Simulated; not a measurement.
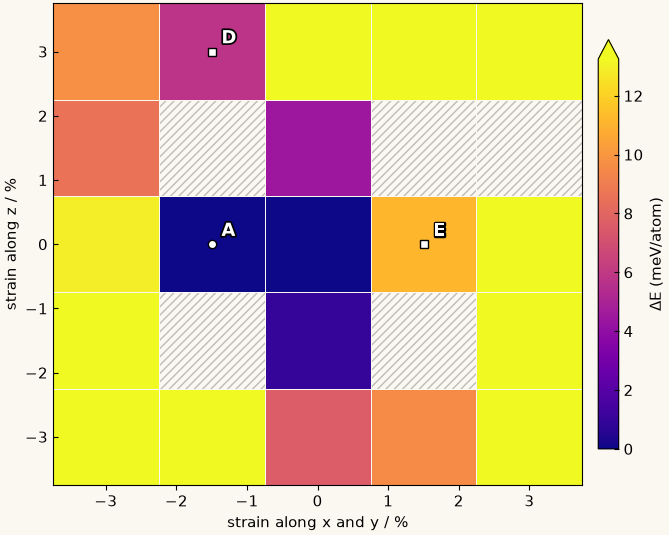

TiSi (Cmmm, No. 65; 2 atoms in the cell). The cell is strained homogeneously, by one strain along x and y and another along z, with fractional coordinates fixed (x along [1 0 0], z along [0 0 1] of the conventional cell). Coordinates scanned: (1) strain along x and y; (2) strain along z. The grid has 5 × 5 points. At 5 points there is no value. Points are written as (first, second). All energies are given in meV/atom relative to the lowest grid point. The reference cell is the one listed in the database, not relaxed at this level. Level of theory: DFT r2SCAN, scalar-relativistic, plane waves, PAW. Settings: cutoff 500 eV, k-mesh 18×18×12 in the order of the run's cell vectors, gaussian smearing 0.15 eV, no spin polarisation.

In the figure: one coloured cell a grid point, one colour for all values above the top of the scale, hatched blanks where no value was computed, lettered points.

**Is E the lowest point of the computed grid?**

No. E lies 11.2 meV/atom above the lowest grid point, which is at (0.0 %, 0.0 %).

**Rank the lettered points by energy, lowest first.**

A (0.0 meV/atom), D (5.8 meV/atom), E (11.2 meV/atom).
